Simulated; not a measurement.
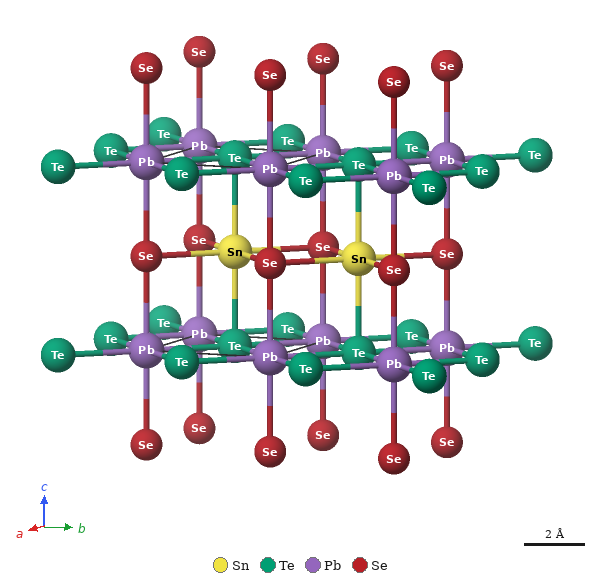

The starting point is a symmetric starting cell of SnTePbSe. A ball-and-stick model of the cell of the calculation, repeated 1 × 2 × 1 with one cell outlined, seen slightly off an axis.

These are results of DFT PBEsol, scalar-relativistic, plane waves, PAW, not measurements. Settings: plane-wave cutoff 420 eV; k-point mesh 8 × 8 × 6; occupations gaussian; smearing width 0.1 eV; no spin polarisation.

Change: The cell is strained by +1.9 % along c and +3.4 % across it (volume +8.9 %), the atoms keeping their fractional coordinates. No relaxation follows. The starting cell wasn't computed here and needn't be at equilibrium, so the pressure needn't be due to the change alone.

The input:
```yaml
crystal:
  lattice:
    - [4.6410105734, 0.0, 0.0]
    - [0.0, 4.6410105734, 0.0]
    - [0.0, 0.0, 6.4531865822]
  atoms:
    - { symbol: Sn, position: [0.5, 0.5, 0.5] }
    - { symbol: Te, position: [0.5, 0.5, 0.0] }
    - { symbol: Pb, position: [0.0, 0.0, 0.0] }
    - { symbol: Se, position: [0.0, 0.0, 0.5] }
basis:
  ecutwfc: 420
kpoints:
  mp_grid: { grid: [8, 8, 6] }
hamiltonian:
  xc: pbesol
scf:
  occupations: { method: gaussian, width: 0.1 }
output:
  forces: true
  stress: true
  eigenvalues: true
```

Command:
```bash
dft run input.yaml --threads 1 --pin off --max-ram 1331MiB --backend cpu --events-out ev --progress --plain --runs-dir out
```

> What does the calculation give for the changed structure?

The pressure is −5.2 GPa (not all of it need come from the change, since the unchanged cell can be under pressure at this level too). The principal stresses (compression positive) are −4.7 GPa along c and −5.4 GPa across it. All forces vanish by symmetry. Near-neighbour distances before and after: Pb–Te 3.175 → 3.282 Å, Se–Sn 3.175 → 3.282 Å, Sn–Te 3.167 → 3.227 Å, Pb–Se 3.167 → 3.227 Å. The space group stays P4/mmm (No. 123).

The changed structure in the same view:

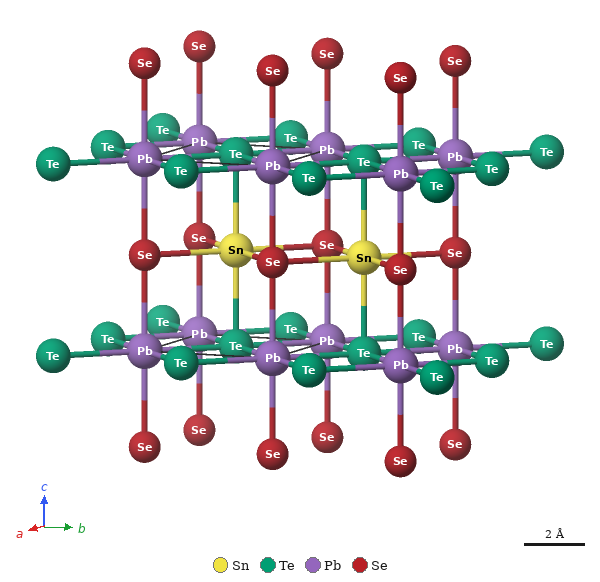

The PBEsol single point behind this (4 atoms in its input) took 7.8 s (wall time) on one thread (processor not recorded). The program was a development build.
